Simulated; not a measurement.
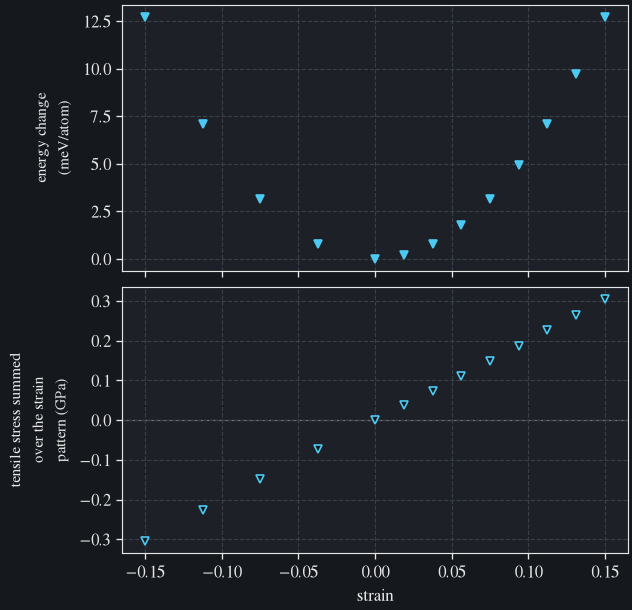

The picture above shows the energy change and tensile stress summed over the strain pattern against strain for Rb, space group Im-3m (No. 229).

Cell as given: a = 4.860 Å, b = 4.860 Å, c = 4.860 Å, α = 109.47°, β = 109.47°, γ = 109.47°; 1 atom.

Calculation: homogeneous strain of a crystal along one Voigt pattern with engineering shear, fractional coordinates fixed, by plane-wave density functional theory with PAW datasets, free energies less that of the undisturbed cell; scalar-relativistic. Level: PBE, no spin polarisation.

wave cutoff 420 eV; k mesh 12×12×12; occupations Gaussian; smearing width 0.15 eV; k shift (0, 0, 0) (mesh steps); start as given; strain pattern (0, 0, 0, 1, 0, 0) (xx yy zz yz xz xy with engineering shear).

The points at strain −0.1125, −0.0375, 0.075 and 0.15 follow from computed ones by symmetry.

Tabulate the plotted points.

```
 strain  energy change (meV/atom)  tensile stress summed over the strain pattern (GPa)
-0.1500                     12.74                                               -0.305
-0.1125                      7.11                                               -0.226
-0.0750                      3.15                                               -0.149
-0.0375                      0.79                                               -0.074
 0.0000                      0.00                                                0.000
 0.0187                      0.20                                                0.037
 0.0375                      0.79                                                0.074
 0.0562                      1.76                                                0.111
 0.0750                      3.15                                                0.149
 0.0937                      4.92                                                0.187
 0.1125                      7.11                                                0.226
 0.1312                      9.71                                                0.265
 0.1500                     12.74                                                0.305
```

Limits of the calculation: reference crystal is not relaxed.

Run times: 9 of the runs behind this (PBE single point) took 3.6 to 16 s of wall time each (median 11 s), on one thread of Arm Neoverse V1. Launch command: `dft run input.yaml --threads 1 --pin off --max-ram 2560MiB --backend cpu --events-out ev --progress --plain --runs-dir out`. The hosts were shared, so the times are rough. The program was a development build.
